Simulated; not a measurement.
## Electronic structure of Si14H5 (slab) in real space

Input

```
crystal:
  lattice:
    - [7.7352908998, 0.0, 0.0]
    - [0.0, 3.8676454499, 0.0]
    - [0.0, 0.0, 28.1648409745]
  atoms:
    - { symbol: H, position: [0.5, 0.6854455726, 0.3017947095] }
    - { symbol: H, position: [0.5, 0.3145544274, 0.3017947095] }
    - { symbol: H, position: [0.0, 0.3145544274, 0.3017947095] }
    - { symbol: H, position: [0.0, 0.6854455726, 0.3017947095] }
    - { symbol: Si, position: [0.5, 0.0, 0.3323408078] }
    - { symbol: Si, position: [0.0, 0.0, 0.3323408078] }
    - { symbol: Si, position: [0.75, 0.0, 0.3808913805] }
    - { symbol: Si, position: [0.25, 0.0, 0.3808913805] }
    - { symbol: Si, position: [0.75, 0.5, 0.4294419534] }
    - { symbol: Si, position: [0.25, 0.5, 0.4294419534] }
    - { symbol: Si, position: [-0.0004351436, 0.5, 0.4804246157] }
    - { symbol: Si, position: [0.5002414456, 0.5, 0.4755677089] }
    - { symbol: Si, position: [0.0029024671, 0.0, 0.5307738653] }
    - { symbol: Si, position: [0.4910947222, 0.0, 0.5225073415] }
    - { symbol: Si, position: [0.2624717208, 0.0, 0.5777536654] }
    - { symbol: Si, position: [0.7380445747, 0.0, 0.5754896563] }
    - { symbol: Si, position: [0.3117514105, 0.5, 0.6266210733] }
    - { symbol: Si, position: [0.5952550907, 0.5, 0.6009563893] }
    - { symbol: H, position: [0.4535032506, 0.0, 0.5925360238], spin: 1.0 }
basis:
  ecutwfc: 420
kpoints:
  mp_grid: { grid: [4, 7, 1] }
hamiltonian:
  xc: pbe
scf:
  occupations: { method: gaussian, width: 0.05 }
output:
  forces: true
  eigenvalues: true
  populations: true
  write_density: true
  write_potential: true
  elf: true
  volumetric_format: npy
magnetization:
  spin_polarized: true
relax:
  adjacent_minimum: "off"
  f_tol: 0.03
  max_steps: 70
  constraints: [{ sites: [0, 1, 2, 3, 4, 5, 6, 7, 8, 9] }]
efield:
  axis: 3
  dipole_correction: true
```

Run with:

```sh
dft run input.yaml --threads 2 --pin off --max-ram 5120MiB --backend cpu --events-out ev --progress --plain --runs-dir out
```

The fields are those of the run's last geometry, not of the input's.

Relaxed with some atoms or directions held in place (force components of up to 0.4 eV/Å remain); the program warned that a starting moment wasn't kept; spin-polarised, but the moments vanished.

Theory: DFT PBE, scalar-relativistic, plane waves, PAW.

Core electrons are frozen (PAW), and the valence fields are smoothed inside the atomic spheres.

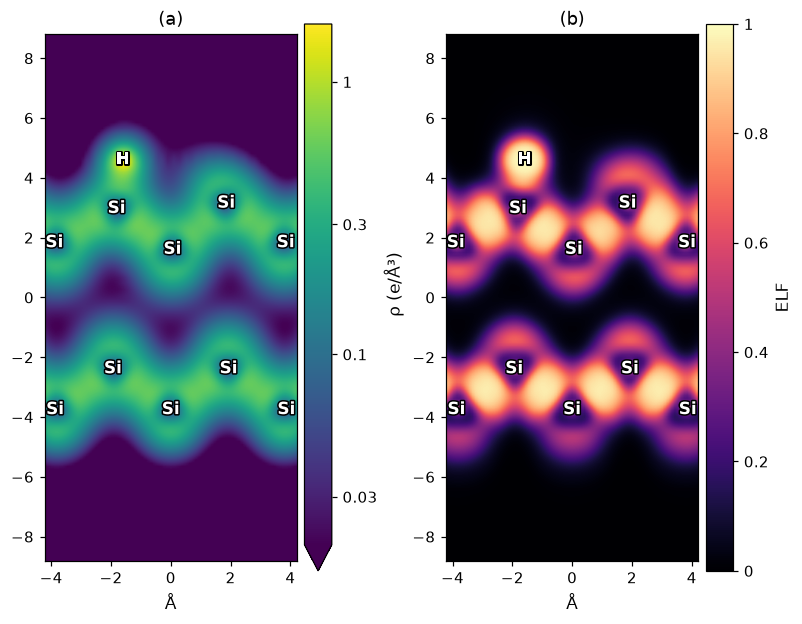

Figure 1. (a) valence charge density (pseudo); (b) electron localisation function on the (010) plane of the calculation cell, a cut from vacuum to vacuum.

What do the fields say about this system?

Answer.
- The section cuts through Si and H sites.
- Si–Si (2.32 Å): ρ at the midpoint is about 0.6 e/Å³; the ELF peaks at about 0.95 between the atoms.
- Si–H (1.65 Å): ρ is about 0.54 e/Å³ halfway; the ELF climbs to about 1 towards the hydrogen, as it does in any bond to H.
- Si–Si (2.37 Å): ρ at the midpoint is about 0.57 e/Å³; the ELF peaks at about 0.95 between the atoms.
- Si–Si (2.39 Å): ρ is about 0.54 e/Å³ halfway; the ELF peaks at about 0.95 between the atoms.
- The density dies away to nearly zero in the vacuum.

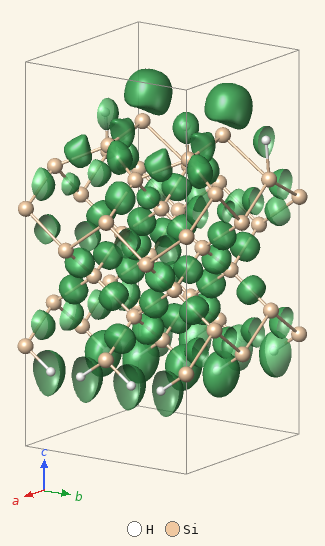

Figure 2. Isosurface of the ELF at 0.85 (green), seen at an oblique angle. Only the valence region is drawn (cores and ρ < 0.01 e/Å³ removed). Sticks mark near contacts.

Describe the localisation domains.

Answer. The ELF exceeds this value in 23 regions between bonded Si–Si atoms, five regions around hydrogen nuclei and one lobe on Si, pointing away from the bonds (lone pairs), counted in one cell of 19 atoms. Counts are for one cell; the picture repeats the cell along the surface.


Si–H (1.49 Å): the ELF climbs to about 1 towards the hydrogen; a covalent bond by its length.

Does the calculation make it a metal, or give it a gap?

Answer. It is metallic or semimetallic at this level of theory: no gap opens.

The PBE relaxation behind this (19 atoms in its input) took 29 min of wall time on 2 threads of Intel Xeon Platinum 8259CL (Skylake/Cascade Lake), with a peak memory of 1.7 GiB. The host was shared, and the program was a development build.
